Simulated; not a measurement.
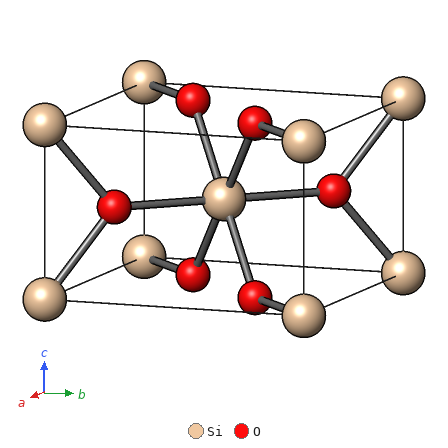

System: SiO₂, space group P4_2/mnm (No. 136). The picture shows the cell.

The given structure:
```xyz
6
Lattice="4.1854 0.0000 0.0000 0.0000 4.1854 0.0000 0.0000 0.0000 2.6687" Properties=species:S:1:pos:R:3 pbc="T T T"
Si    2.0927    2.0927    1.3344
Si    0.0000    0.0000    0.0000
O     2.9042    2.9042    0.0000
O     0.8115    3.3739    1.3344
O     1.2812    1.2812    0.0000
O     3.3739    0.8115    1.3344
```

Displacement pattern for amplitude 1 (x, y, z for each atom, in the order of the cell):
```
atom      x      y     z
 Si1   0.00   0.00  0.00
 Si2   0.00   0.00  0.00
  O3   0.71  -0.71  0.00
  O4   0.71   0.71  0.00
  O5  -0.71   0.71  0.00
  O6  -0.71  -0.71  0.00
```

Method: a normal mode of the cell frozen into a crystal at growing amplitude, by plane-wave density functional theory with PAW datasets, free energies less that of the undisturbed cell, pressure positive in compression; scalar-relativistic. Level: r2SCAN, no spin polarisation.

```
       setting                   value
   wave cutoff                  500 eV
        k mesh                   6×6×8
   occupations                Gaussian
smearing width                 0.05 eV
       k shift  (0, 0, 0) (mesh steps)
         start                 relaxed
```

The points at mode amplitude −0.15, −0.05, 0.1 and 0.2 follow from computed ones by symmetry.

What does the calculation give for the energy change, force along the mode and pressure against mode amplitude? The mode amplitude takes the values −0.200, −0.150, −0.100, −0.050, 0.000, 0.025, 0.050, 0.075, 0.100, 0.125, 0.150, 0.175, 0.200 Å.

The energy rises on both sides of the starting structure, which is therefore the lowest of these points. The energy change is 297.1 meV/cell at mode amplitude −0.200 Å and 297.1 meV/cell at 0.200 Å; the lowest computed point is at mode amplitude 0.000 Å (0.0 meV/cell). The force along the mode falls from 3.40 eV/Å at mode amplitude −0.200 Å to −3.40 eV/Å at 0.200 Å, and changes sign near 0.000 Å. The pressure goes from −3.398 GPa at mode amplitude −0.200 Å to −3.398 GPa at 0.200 Å, not monotonically, with a high of −0.011 GPa at 0.000 Å. The harmonic force constant k (E = k x²/2 near the start) is 12.7 eV/Å².

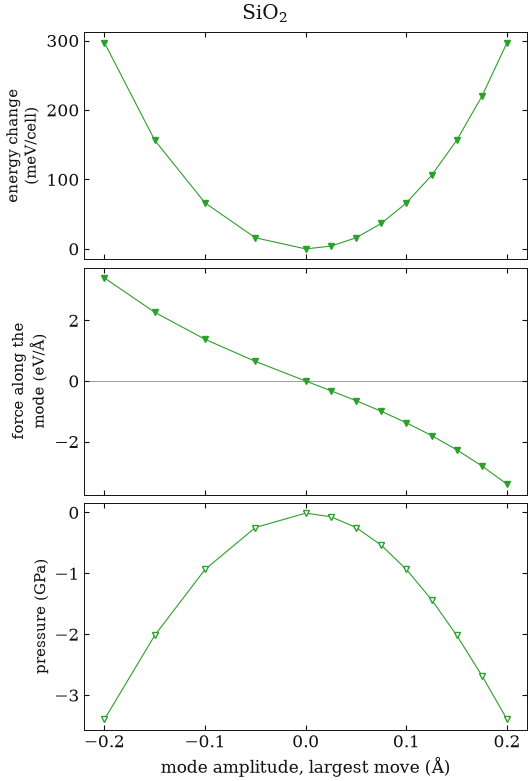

Cost: 9 of the runs behind this (r2SCAN single point; inputs of 6 atoms) took 4.7 to 6.9 s of wall time each (median 5.8 s), on 2 threads of Intel Xeon Platinum 8259CL (Skylake/Cascade Lake) or virtual AMD Turin (Zen 5). Launch command: `dft run input.yaml --threads 2 --pin off --max-ram 5120MiB --backend cpu --events-out ev --progress --plain --runs-dir out`. The hosts were shared with other jobs. The program was a development build.
